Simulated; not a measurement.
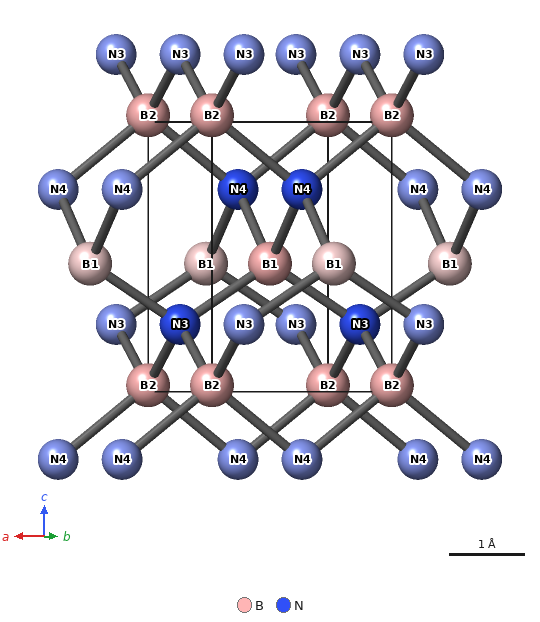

Fig. 1: The input geometry of run 1 (ball-and-stick view of the cell of the calculation, seen at an oblique angle; neighbours outside the cell are drawn fainter; atoms are numbered from 1 in the order of the input). An atom can appear more than once, as a periodic image.

## BN: a changed input and its effect

System: BN (P-4m2, 4 atoms in the cell).
Method of run 1: DFT PBE, scalar-relativistic, plane waves, PAW, no spin polarisation.

The structure derives from a Materials Project entry. Text and figures count atoms from 1; the logs count them from 0 in places.

### The input, run 1
```yaml
crystal:
  lattice:
    - [0.0, -1.813001, -1.813001]
    - [0.0, 1.813001, -1.813001]
    - [3.626002, 0.0, 0.0]
  atoms:
    - { symbol: B, position: [0.5, 0.5, 0.4751792746] }
    - { symbol: B, position: [0.0, 0.0, 0.0248207254] }
    - { symbol: "N", position: [0.0, 0.5, 0.25] }
    - { symbol: "N", position: [0.5, 0.0, 0.75] }
basis:
  ecutwfc: 420
kpoints:
  mp_grid: { grid: [10, 10, 6] }
hamiltonian:
  xc: pbe
scf:
  occupations: { method: gaussian, width: 0.05 }
output:
  forces: true
  stress: true
  eigenvalues: true
```

Command:
```bash
dft run input.yaml --threads 2 --pin off --max-ram 5120MiB --backend cpu --events-out ev --progress --plain --runs-dir out
```

Hardware: 2 threads of Arm Neoverse V2, 24 GiB of memory available, shared host.

### Output, shortened to warnings, some set-up lines, iterations and results (run 1)
```
Basis set: ecut = 420 eV, 481 PW (Γ), exchange–correlation on 36×36×50 points (8 copies of the dense FFT grid, shifted against one another)
Symmetry: 8 space group operations
k-points: 84 of 600 (time reversal used)
Initial density: superposition of atomic densities (neutral atoms: chi_scale 0, normalization atom), corrected by the library's trained network
[...]
SCF iter   1: F=—  HF=-1084.137993 eV  |F-HF|=—  |Δ(HF+E_count)|=         —  Δρ=3.31e-3  dr2=2.33e-3  ethr=1.77e-3  ⟨swp⟩=5.3  Hψ=5441  notcnv=0
SCF iter   2: F=—  HF=-1084.137928 eV  |F-HF|=—  |Δ(HF+E_count)|=   6.54e-5  Δρ=1.84e-3  dr2=5.15e-4  ethr=1.46e-5  ⟨swp⟩=2.3  Hψ=2349  notcnv=0
SCF iter   3: F=—  HF=-1084.137885 eV  |F-HF|=—  |Δ(HF+E_count)|=   4.33e-5  Δρ=7.87e-4  dr2=4.98e-5  ethr=3.22e-6  ⟨swp⟩=2.1  Hψ=1488  notcnv=0
SCF iter   4: F=—  HF=-1084.138003 eV  |F-HF|=—  |Δ(HF+E_count)|=   1.18e-4  Δρ=2.82e-4  dr2=1.56e-5  ethr=3.11e-7  ⟨swp⟩=2.1  Hψ=1618  notcnv=0
SCF iter   5: F=—  HF=-1084.138002 eV  |F-HF|=—  |Δ(HF+E_count)|=   1.08e-6  Δρ=3.68e-5  dr2=1.46e-7  ethr=9.73e-8  ⟨swp⟩=2.5  Hψ=1583  notcnv=0
SCF iter   6: F=-1084.138002 eV  HF=-1084.138002 eV  |F-HF|=1.06e-8  |Δ(HF+E_count)|=   1.01e-7  Δρ=9.48e-6  dr2=7.99e-9  ethr=6.25e-10  ⟨swp⟩=5.0  Hψ=4768  notcnv=0
SCF 1 converged in 6 iterations: F = -1084.138002 eV  dr2 = 7.99e-9
SCF converged after 6 iterations
Free energy (F): -1084.138002 eV
Harris-Foulkes:  -1084.138002 eV  (|F-HF|=1.06e-8)
Internal energy: -1084.138002 eV  (E = F + TS)
E sigma→0 (E₀):  -1084.138002 eV
Fermi energy:    12.622407 eV
--- Per-component energies (eV) ---
  E_band       = 50.841715
  E_kinetic    = 370.526352
  E_local      = -354.348980  (includes V_loc(G=0)·N_el)
  E_nonlocal   = 113.215359
  E_hartree    = 99.199167
  E_xc         = -186.633613
  E_vxc        = -232.116180  (∫ρ·V_xc dr)
  E_paw        = -412.858964  (= ΣΔE_a)
  E_vpaw       = -44.834181  (= ΣTr[D̂ρ^β])
  E_aug_tail   = 0.000203  (compensation charges beyond the density's cutoff)
  E_ewald      = -713.237526
  E_smearing   = -0.000000  (= −TS)
  E_closure    = 0.000000  (closes the sum)
  Σ components = -1084.138002   (vs F -1084.138002, Δ=0.00e0)
--- Forces (eV/Å), atoms counted from 1 ---
  atom   1  B      4.56629266     0.00000000    -0.00000000
  atom   2  B     -4.56629266    -0.00000000    -0.00000000
  atom   3  N      0.00000000     0.00000000     0.00000000
  atom   4  N      0.00000000     0.00000000     0.00000000
  max |Σ_I F_I| component: 8.88e-16 eV/Å
--- Stress (GPa, compression-positive) ---
       -2.088618       0.000000       0.000000
        0.000000       4.696891       0.000000
        0.000000       0.000000       4.696891
  P = ⅓ Tr σ = 2.4351 GPa (24.351 kbar)
```

For run 2 the input was changed thus:
```diff
-    - { symbol: B, position: [0.5, 0.5, 0.4751792746] }
-    - { symbol: B, position: [0.0, 0.0, 0.0248207254] }
+    - { symbol: B, position: [0.5, 0.5, 0.4875896373] }
+    - { symbol: B, position: [0.0, 0.0, 0.0124103627] }
```

How does run 2 compare with run 1?

With the same functional and potentials, run 2 lies 77.4 meV per atom lower. The gap on the mesh goes from 2.70 to 3.64 eV. The pressure goes from 2.44 to 0.31 GPa. The largest force goes from 4.566 to 2.306 eV/Å. The number of SCF iterations is the same.

### Output, shortened to warnings, some set-up lines, iterations and results (run 2)
```
Basis set: ecut = 420 eV, 481 PW (Γ), exchange–correlation on 36×36×50 points (8 copies of the dense FFT grid, shifted against one another)
Symmetry: 8 space group operations
k-points: 84 of 600 (time reversal used)
Initial density: superposition of atomic densities (neutral atoms: chi_scale 0, normalization atom), corrected by the library's trained network
[...]
SCF iter   1: F=—  HF=-1084.447578 eV  |F-HF|=—  |Δ(HF+E_count)|=         —  Δρ=2.36e-3  dr2=1.15e-3  ethr=1.77e-3  ⟨swp⟩=4.8  Hψ=5254  notcnv=0
SCF iter   2: F=—  HF=-1084.447696 eV  |F-HF|=—  |Δ(HF+E_count)|=   1.18e-4  Δρ=1.37e-3  dr2=2.50e-4  ethr=7.21e-6  ⟨swp⟩=2.0  Hψ=2311  notcnv=0
SCF iter   3: F=—  HF=-1084.447698 eV  |F-HF|=—  |Δ(HF+E_count)|=   2.34e-6  Δρ=6.07e-4  dr2=2.66e-5  ethr=1.57e-6  ⟨swp⟩=2.1  Hψ=1505  notcnv=0
SCF iter   4: F=—  HF=-1084.447798 eV  |F-HF|=—  |Δ(HF+E_count)|=   9.94e-5  Δρ=2.06e-4  dr2=8.53e-6  ethr=1.66e-7  ⟨swp⟩=2.0  Hψ=1641  notcnv=0
SCF iter   5: F=—  HF=-1084.447796 eV  |F-HF|=—  |Δ(HF+E_count)|=   1.33e-6  Δρ=3.30e-5  dr2=1.23e-7  ethr=5.33e-8  ⟨swp⟩=2.2  Hψ=1528  notcnv=0
SCF iter   6: F=-1084.447796 eV  HF=-1084.447796 eV  |F-HF|=8.98e-9  |Δ(HF+E_count)|=   2.53e-8  Δρ=7.94e-6  dr2=5.08e-9  ethr=6.25e-10  ⟨swp⟩=4.5  Hψ=4038  notcnv=0
SCF 1 converged in 6 iterations: F = -1084.447796 eV  dr2 = 5.08e-9
SCF converged after 6 iterations
Free energy (F): -1084.447796 eV
Harris-Foulkes:  -1084.447796 eV  (|F-HF|=8.98e-9)
Internal energy: -1084.447796 eV  (E = F + TS)
E sigma→0 (E₀):  -1084.447796 eV
Fermi energy:    12.916774 eV
--- Per-component energies (eV) ---
  E_band       = 51.168330
  E_kinetic    = 370.248426
  E_local      = -352.885036  (includes V_loc(G=0)·N_el)
  E_nonlocal   = 113.066605
  E_hartree    = 98.817680
  E_xc         = -186.629110
  E_vxc        = -232.112998  (∫ρ·V_xc dr)
  E_paw        = -412.812929  (= ΣΔE_a)
  E_vpaw       = -44.784768  (= ΣTr[D̂ρ^β])
  E_aug_tail   = 0.000205  (compensation charges beyond the density's cutoff)
  E_ewald      = -714.253636
  E_smearing   = -0.000000  (= −TS)
  E_closure    = 0.000000  (closes the sum)
  Σ components = -1084.447796   (vs F -1084.447796, Δ=0.00e0)
--- Forces (eV/Å), atoms counted from 1 ---
  atom   1  B      2.30636264    -0.00000000    -0.00000000
  atom   2  B     -2.30636264     0.00000000    -0.00000000
  atom   3  N      0.00000000     0.00000000     0.00000000
  atom   4  N      0.00000000    -0.00000000     0.00000000
  max |Σ_I F_I| component: 4.44e-16 eV/Å
--- Stress (GPa, compression-positive) ---
       -0.817559       0.000000      -0.000000
        0.000000       0.878926       0.000000
        0.000000       0.000000       0.878926
  P = ⅓ Tr σ = 0.3134 GPa (3.134 kbar)
```

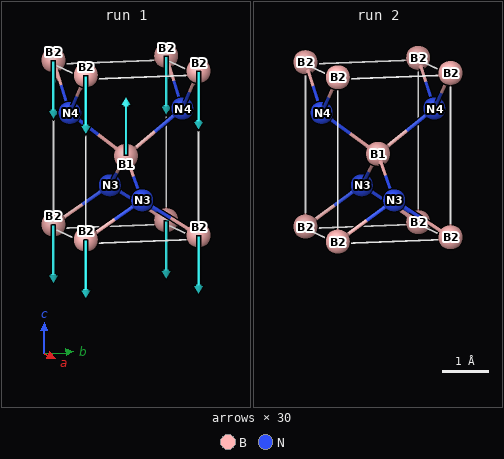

Fig. 2: The two input geometries at one scale (ball-and-stick view of the cell of the calculation, seen slightly off an axis). The teal arrows on the first give the shifts of the atoms relative to the cell, magnified 30 times. The largest moves, 0.045 Å, are those of B1 and B2. N stays in place. The lattice vectors keep their values. Among the contacts that change: B1–N4 1.624 → 1.597 Å, B1–N3 1.520 → 1.545 Å.

### The two runs side by side

| quantity | run 1 | run 2 |
| --- | --- | --- |
| outcome | converged | converged |
| free energy per atom (eV) | −271.0345 | −271.1119 |
| gap on the mesh (eV) | 2.70 | 3.64 |
| pressure (GPa) | 2.44 | 0.31 |
| largest force (eV/Å) | 4.566 | 2.306 |
| SCF iterations | 6 | 6 |
| irreducible k-points | 84 | 84 |
| plane waves at Γ | 481 | 481 |
| wall time (shared host) | 1.1 s | 1 s |
